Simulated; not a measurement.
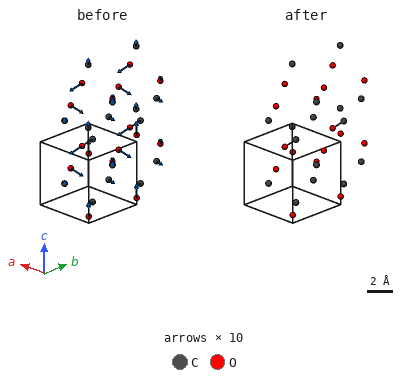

The structure of solid CO (set up in P2_13) before (left) and after (right) a relaxation, at one scale. The blue arrows give the displacements, 10 times their true length.

The picture is a ball-and-stick view of the cell of the calculation, repeated 1 × 2 × 2 with one cell outlined, seen from a free direction.

The start goes back to a measured structure.

All numbers below come from DFT, PAW plane waves, r2SCAN. Set-up: plane-wave cutoff 500 eV; k-point mesh 5 × 5 × 5; occupations fermi dirac; smearing width 0.1 eV; no spin polarisation; atoms relaxed in a fixed cell; at most 40 steps.

Q: Summarise the run.

A: The largest moves, 0.13 Å, are those of O atoms. By element the largest moves are O 0.13 Å, C 0.07 Å. The cell doesn't change. Near-neighbour distances that change, for instance: C–O 1.063 → 1.126 Å. The space group stays P2_13 (No. 198). Over 4 geometry steps the energy falls by 1.138 eV per cell of the calculation. The largest force component goes from 5.6 to 0.00019 eV/Å.

Cost: the run behind this (8 atoms in its input) took 1.8 min (wall time) on 2 threads of Intel Xeon Platinum 8375C (Ice Lake), with a peak memory of 0.85 GiB. The host was shared, so the time is rough. The program was a development build.
